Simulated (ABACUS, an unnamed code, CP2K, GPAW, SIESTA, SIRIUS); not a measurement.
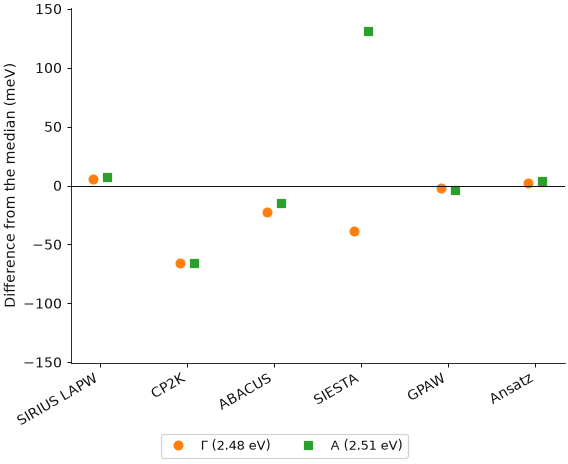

Direct gap at each named k point, for Se, space group P1, 3 atoms in the cell, atoms moved at random, drawn with an rms of 0.05 Å; a = 4.36 Å, b = 4.36 Å, c = 4.95 Å, α = 90.00°, β = 90.00°, γ = 120.00°. Six programs ran PBE (no spin polarisation, no spin-orbit coupling) on the same cell and 7×7×6 k mesh. The plot shows each result less the median of the plane-wave and all-electron runs, which the legend gives. In reduced coordinates of the cell that was run, A is (0, 0, 0.5). The cell is at 8 GPa in the unnamed code. The smallest gap over all k points computed is less than these values: 1.02 eV in the unnamed code, from the valence top at a point off the named ones to the conduction bottom at a point off the named ones.

Question: How well do the programs agree?

Answer: The plane-wave and all-electron programs (unnamed code, ABACUS, GPAW and SIRIUS LAPW) agree within 29 meV at these points; their potentials differ as well, also in the shells treated as valence. SIESTA departs by up to +131 meV (at A) and CP2K departs by up to −66 meV (at A).

| program | kind | valence electrons | Γ (eV) | A (eV) |
| --- | --- | --- | --- | --- |
| SIRIUS LAPW | all-electron | – | 2.487 | 2.513 |
| CP2K | local basis | 18 | 2.416 | 2.440 |
| ABACUS | plane waves | 48 | 2.459 | 2.491 |
| SIESTA | local basis | 48 | 2.443 | 2.637 |
| GPAW | plane waves | 18 | 2.479 | 2.502 |
| unnamed code | plane waves | 48 | 2.484 | 2.510 |

Settings. all-electron FP-LAPW, Fermi-Dirac smearing of 0.05 eV (SIRIUS 7.12.0). POTENTIAL_UZH Se GTH-PBE-q6; TZVP-MOLOPT-PBE-GTH basis, Fermi-Dirac smearing of 0.05 eV (CP2K 2026.2). PseudoDojo NC SR 0.4.1 PBE standard, 1184 eV cutoff, Fermi-Dirac smearing of 0.05 eV (ABACUS 3.10.1). PseudoDojo 0.4 standard (PBE files), DZP (energy shift 0.002 Ry) basis, Fermi-Dirac smearing of 0.05 eV (SIESTA). GPAW PAW data sets (gpaw-data 1.2.1), 600 eV cutoff, Fermi-Dirac smearing of 0.05 eV (GPAW 26.7.0). Unnamed-code PAW, 420 eV cutoff, Fermi-Dirac smearing of 0.05 eV (unnamed code).

Spin-orbit coupling is left out, which matters for Se. LDA, GGA and most meta-GGA functionals understate gaps. SIESTA and CP2K: the basis of atomic orbitals isn't converged, which shifts gaps and empty levels.

Wall-clock times with 3 atoms in the input: PBE single point in the unnamed code, 21 s on 2 threads. The hosts were shared with other jobs. The unnamed code was a development build.
